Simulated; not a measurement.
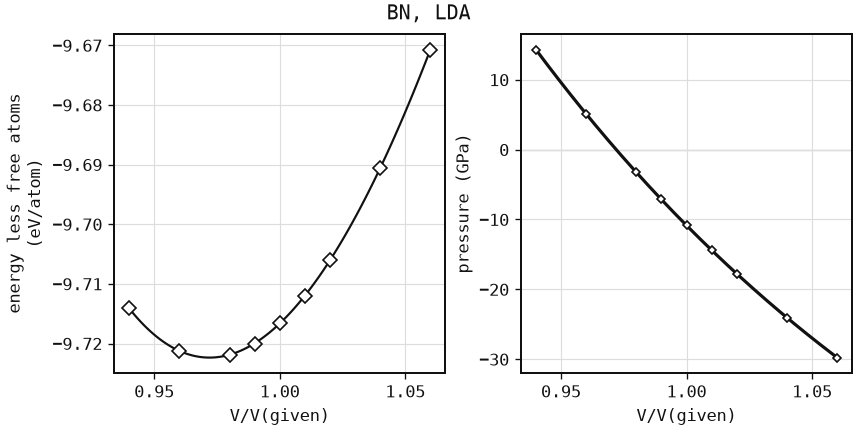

The plot gives the computed energy less free atoms and pressure against V/V(given) for BN, space group F-43m (No. 216).

Cell as given: a = 2.556 Å, b = 2.556 Å, c = 2.556 Å, α = 60.00°, β = 60.00°, γ = 60.00°; 2 atoms.

Method: periodic Kohn-Sham DFT of a crystal at fixed atoms, scaled to the stated factor times the given cell; pressure positive in compression, energy less spherical unpolarised free atoms. Level: LDA.

method all-electron LAPW; relativity scalar; k mesh 11×11×11; occupations Fermi–Dirac; smearing width 0.02 eV; basis error target 0.5 (meV/atom); nucleus Gaussian.

V(given) is 5.91 Å³/atom.

Question: How stiff is the solid, and where is its volume at rest?

Answer: A third-order Birch–Murnaghan fit gives V0 = 5.74 Å³/atom, B0 = 404 GPa and B′ = 3.7.

Question: How does the pressure vary with V/V(given)?

Answer: It falls from 14.3 GPa at V/V(given) 0.94 to −29.8 GPa at 1.06, and changes sign near 0.97.

The computed values:

```json
{"V/V(given)": "0.94", "energy less free atoms (eV/atom)": "-9.7141", "pressure (GPa)": "14.3"}
{"V/V(given)": "0.96", "energy less free atoms (eV/atom)": "-9.7212", "pressure (GPa)": "5.1"}
{"V/V(given)": "0.98", "energy less free atoms (eV/atom)": "-9.7219", "pressure (GPa)": "-3.2"}
{"V/V(given)": "0.99", "energy less free atoms (eV/atom)": "-9.7200", "pressure (GPa)": "-7.1"}
{"V/V(given)": "1.00", "energy less free atoms (eV/atom)": "-9.7166", "pressure (GPa)": "-10.8"}
{"V/V(given)": "1.01", "energy less free atoms (eV/atom)": "-9.7120", "pressure (GPa)": "-14.4"}
{"V/V(given)": "1.02", "energy less free atoms (eV/atom)": "-9.7060", "pressure (GPa)": "-17.8"}
{"V/V(given)": "1.04", "energy less free atoms (eV/atom)": "-9.6906", "pressure (GPa)": "-24.0"}
{"V/V(given)": "1.06", "energy less free atoms (eV/atom)": "-9.6707", "pressure (GPa)": "-29.8"}
```

Run times: 9 timed runs behind this (inputs of 2 atoms) needed 5.3 to 6.9 s of wall time each (median 5.6 s), on one thread of Intel Xeon Platinum 8488C (Sapphire Rapids). Launch command: `dft run input.yaml --threads 1 --pin off --max-ram 3072MiB --backend cpu --events-out ev --progress --plain --runs-dir out`. The hosts were shared, so the times are rough. The program was a development build.
